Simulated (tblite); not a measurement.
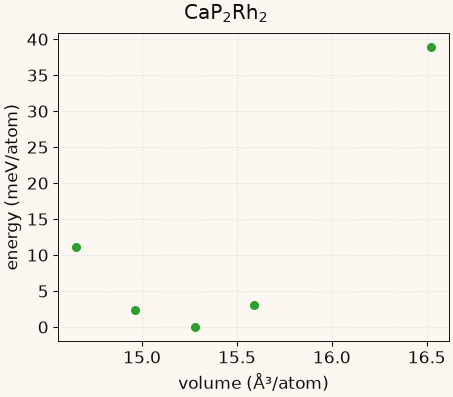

The figure shows the energy against volume for CaP₂Rh₂, space group I4/mmm (No. 139).

The given structure:
```xyz
5
Lattice="-2.0078 2.0078 4.8337 2.0078 -2.0078 4.8337 2.0078 2.0078 -4.8337" Properties=species:S:1:pos:R:3 pbc="T T T"
Rh    2.0078    0.0000    2.4169
Rh    0.0000    2.0078    2.4169
Ca    0.0000    0.0000    0.0000
P     0.0000    0.0000    3.7168
P     0.0000    0.0000    5.9506
```

How it was computed, with tblite 0.8.0: tight-binding or semiempirical theory, no spin polarisation; energies at scaled volumes of the given cell, shape and fractions fixed, counted from the fit's minimum, third-order Birch-Murnaghan fit. Level: GFN1-xTB.

- k mesh: 1×1×1
- occupations: Fermi–Dirac
- smearing width: 0.05 eV
- potentials: the method's own minimal valence basis
- program settings: supercell 2,2,3

The points at volume 15.90 Å³/atom and 16.21 Å³/atom are left out of the plot. What values does the calculation give there?

| volume (Å³/atom) | energy (meV/atom) |
| --- | --- |
| 15.90 | 11.00 |
| 16.21 | 23.12 |

Keep in mind: gamma point supercell; the atomic fractions, and in a volume scan the shape, are frozen while scaling, which makes layered, chain and framework solids too stiff.

Time and hardware: 8 timed runs behind this took 5.5 to 40 s of wall time each (median 5.7 s), on one thread of Arm Neoverse V2. The hosts were shared with other jobs.
